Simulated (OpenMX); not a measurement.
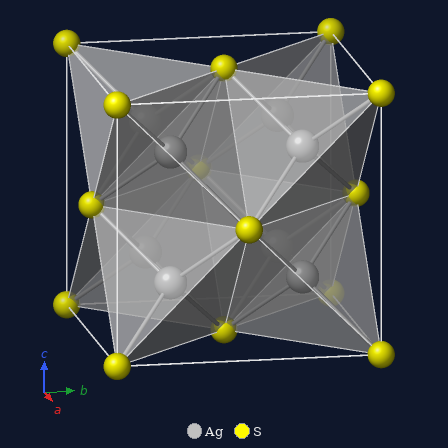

System: Ag₂S, space group Fm-3m (No. 225). The picture shows the conventional cell.

Starting cell:
```cif
data_structure
_symmetry_space_group_name_H-M 'P 1'
_symmetry_Int_Tables_number 1
_cell_length_a 4.4180
_cell_length_b 4.4180
_cell_length_c 4.4180
_cell_angle_alpha 60.000
_cell_angle_beta 60.000
_cell_angle_gamma 60.000
_cell_volume 60.98
loop_
_atom_site_label
_atom_site_type_symbol
_atom_site_fract_x
_atom_site_fract_y
_atom_site_fract_z
_atom_site_occupancy
Ag1 Ag 0.25000 0.25000 0.25000 1
Ag2 Ag 0.75000 0.75000 0.75000 1
S1 S 0.00000 0.00000 0.00000 1
```

Computed with OpenMX 3.8.5: DFT in numerical atomic orbitals with pseudopotentials, no spin polarisation; energies at scaled volumes of the given cell, shape and fractions fixed, counted from the fit's minimum, third-order Birch-Murnaghan fit. Level: PBE.

k mesh 7×7×7; occupations Fermi–Dirac; smearing width 0.05 eV; potentials OpenMX 2013 PBE set; program settings basis standard, basis files Ag Ag7.0-s3p2d2, basis files S S7.0-s2p2d1f1, grid cutoff 5442.28 eV, grid points 42-42-42.

Describe the result: the energy against volume. The volume takes the values 19.11, 19.51, 19.92, 20.33, 20.73, 21.14, 21.54 Å³/atom.

A third-order Birch–Murnaghan fit gives V0 = 20.72 Å³/atom, B0 = 62.7 GPa and B′ = 5.7. The energy is 29.48 meV/atom at volume 19.11 Å³/atom and 5.90 meV/atom at 21.54 Å³/atom; the lowest computed point is at volume 20.73 Å³/atom (0.05 meV/atom).

```
volume (Å³/atom)  energy (meV/atom)
           19.11              29.48
           19.51              15.80
           19.92               6.57
           20.33               1.52
           20.73               0.05
           21.14               1.56
           21.54               5.90
```

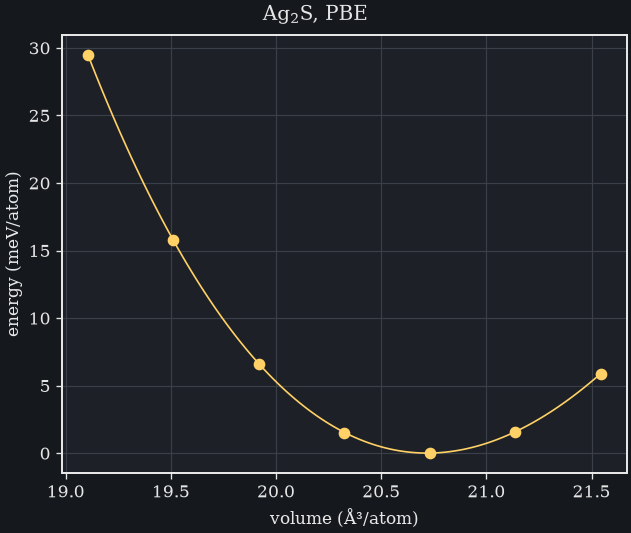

Time and hardware: 7 of the runs behind this (PBE single point; inputs of 3 atoms) took 99 s to 1.9 min of wall time each (median 1.7 min), on one thread of Arm Neoverse V1. Launch command: `openmx Ag2S.dat -nt 1 > Ag2S.std`. The hosts were shared with other jobs, which can slow a run.
